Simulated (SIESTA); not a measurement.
System: SiO₂ (space group I4/mmm).

Method: DFT in numerical atomic orbitals with pseudopotentials, no spin polarisation; energies at scaled volumes of the given cell, shape and fractions fixed, counted from the fit's minimum, third-order Birch-Murnaghan fit (SIESTA 5.4.2). All runs: no spin polarisation.

- k mesh: 4×4×4
- occupations: Fermi–Dirac
- smearing width: 0.05 eV
- potentials: PseudoDojo 0.4 standard, converted to PSML, two zetas on semicore shells

Predict the energy against volume, with one curve for each functional. The cases: PBEsol; LDA.

The fitted equilibrium volumes, smallest first, are LDA 17.520, PBEsol 17.979 Å³/atom. The fitted bulk moduli, smallest first, are PBEsol 131.9, LDA 138.6 GPa.

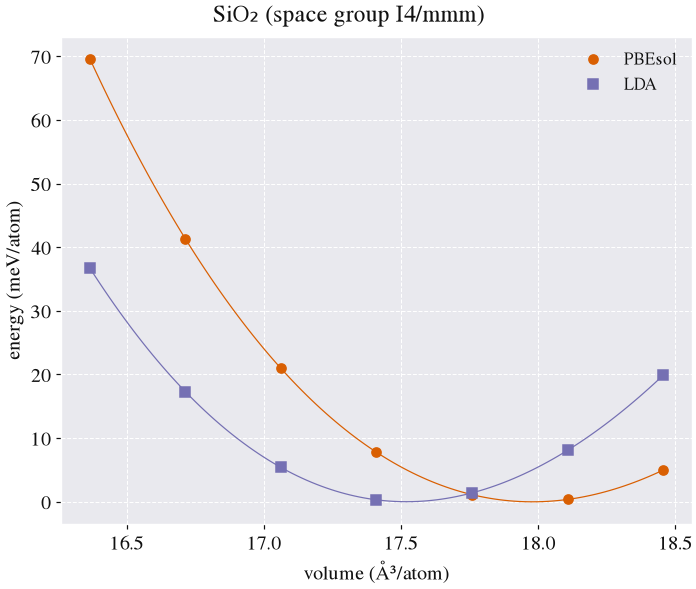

Caveats: mulliken charges mean little with such far-reaching orbitals; the atomic fractions, and in a volume scan the shape, are frozen while scaling, which makes layered, chain and framework solids too stiff.

Cost: 15 of the runs behind this (SIESTA; inputs of 12 atoms) took 2.1 to 60 min of wall time each (median 2.8 min), on one thread of Intel Xeon 6975P-C (Granite Rapids) or Intel Xeon at 2.5 GHz (Skylake/Cascade Lake). The hosts were shared with other jobs.
